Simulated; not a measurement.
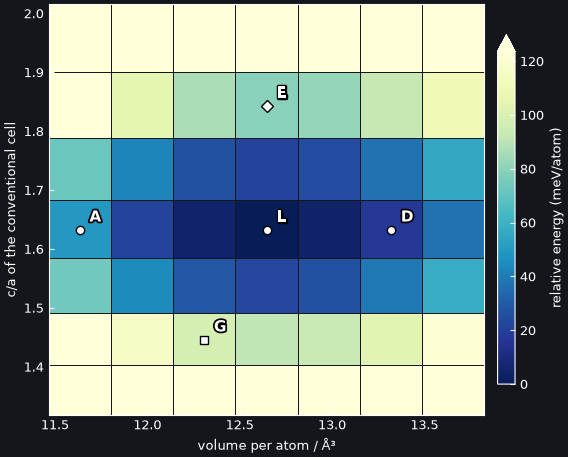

Ti2O (P-3m1, No. 164; 3 atoms in the cell). 
- The energy is mapped over volume and the cell's shape.
- Coordinates scanned: (1) volume per atom; (2) c/a of the conventional cell.
- Nothing is relaxed (fractional coordinates fixed).
- Grid: 7 × 7 points.
- Points are written as (first, second).
- Energies: meV/atom, counted from the lowest grid point.
- The runs have no spin polarisation; a magnetic state may lie lower.
- Method: DFT PBE+U, scalar-relativistic, plane waves, PAW. Settings: cutoff 520 eV, k-mesh 18×18×10 in the order of the run's cell vectors, gaussian smearing 0.15 eV, U_eff Ti 4 eV, no spin polarisation.

Drawn: one coloured cell a grid point, one colour for all values above the top of the scale, lettered points.

What kind of point is each of E, G, L: minimum, saddle, maximum or slope?

E: on a slope; G: on a slope; L: minimum. (In these two coordinates alone; a stationary point may lie a little off the grid point.)

Rank the lettered points by energy, lowest first.

L (0 meV/atom), D (17 meV/atom), A (50 meV/atom), E (79 meV/atom), G (98 meV/atom).

PAW datasets: the set soft_1.

The run behind this (3 atoms in its input) needed 22 min of wall time on 2 threads of Arm Neoverse N1. The command was `dft run input.yaml --threads 2 --pin off --max-ram 4096MiB --backend cpu --events-out ev --progress --plain --runs-dir out`. The host was shared, so the time is rough. The program was a development build.
